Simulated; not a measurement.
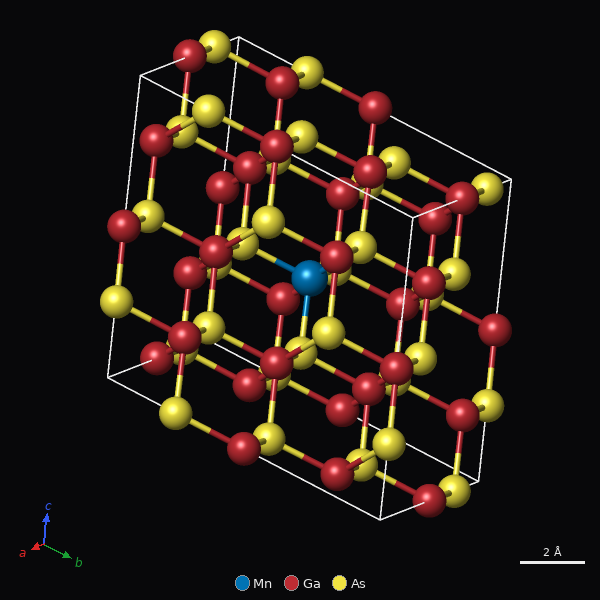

An orthographic ball-and-stick view of the structure, slightly off an axis. The frame is the supercell; atoms at its boundary are shown with their periodic copies. The host is GaAs, in a cell of 32 sites, and the cell is neutral.

Where does the cell differ from the host, and how?

Manganese on a gallium site (a substitutional impurity). It is bonded to four As in a tetrahedral arrangement at about 2.4 Å.

The calculation used an electronic-structure code, DFT PBEsol, scalar-relativistic, plane waves, PAW, with a cutoff energy of 420 eV, a 3×3×3 grid in reciprocal space, Gaussian smearing of 0.02 eV, collinear spins.

Does the cell have a net magnetic moment?

Yes, 4.0 μB in the cell.

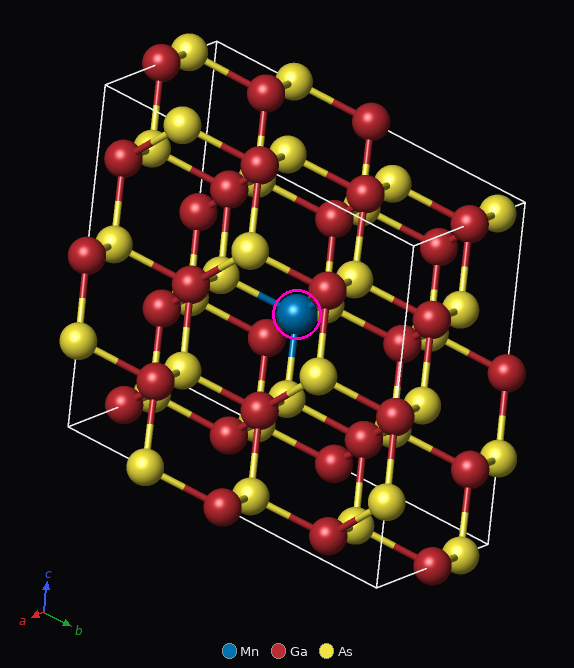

The same cell with a ring at the defect's site.

The atoms were relaxed in the host's cell with DFT PBEsol, scalar-relativistic, plane waves, PAW.

The PBEsol relaxation behind this (32 atoms in its input) took 11 min on 4 threads of Intel Xeon at 2.7 GHz, with a peak memory of 6.1 GiB. The machine was shared, and the program was a development build.
